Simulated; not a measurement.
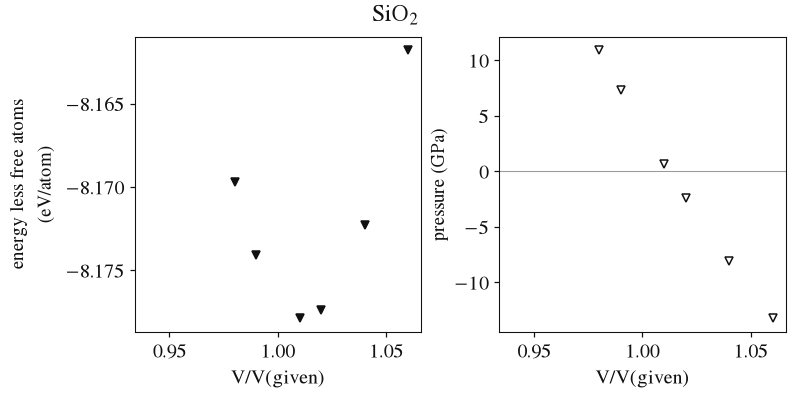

The figure shows the energy less free atoms and pressure against V/V(given) for SiO₂, space group P4_2/mnm (No. 136).

Cell as given: a = 4.180 Å, b = 4.180 Å, c = 2.668 Å, α = 90.00°, β = 90.00°, γ = 90.00°; 6 atoms.

Computed with an electronic-structure code: periodic Kohn-Sham DFT of a crystal at fixed atoms, scaled to the stated factor times the given cell; pressure positive in compression, energy less spherical unpolarised free atoms. Level: PBEsol.

```
           setting              value
            method  all-electron LAPW
        relativity             scalar
            k mesh              6×6×9
       occupations        Fermi–Dirac
    smearing width            0.03 eV
basis error target       1 (meV/atom)
           nucleus           Gaussian
```

V(given) is 7.77 Å³/atom.

The points at V/V(given) 0.94 and 0.96 are left out of the plot. What values does the calculation give there?

| V/V(given) | energy less free atoms (eV/atom) | pressure (GPa) |
| --- | --- | --- |
| 0.94 | −8.1332 | 27.2 |
| 0.96 | −8.1554 | 18.6 |

Limits of the calculation: the atomic fractions, and in a volume scan the shape, are frozen while scaling, which makes layered, chain and framework solids too stiff.

Run times: 8 timed runs behind this (inputs of 6 atoms) took 21 to 26 s of wall time each (median 23 s), on 2 threads of Intel Xeon Platinum 8488C (Sapphire Rapids). Launch command: `dft run input.yaml --threads 2 --pin off --max-ram 8192MiB --backend cpu --events-out ev --progress --plain --runs-dir out`. The hosts were shared with other jobs. The program was a development build.
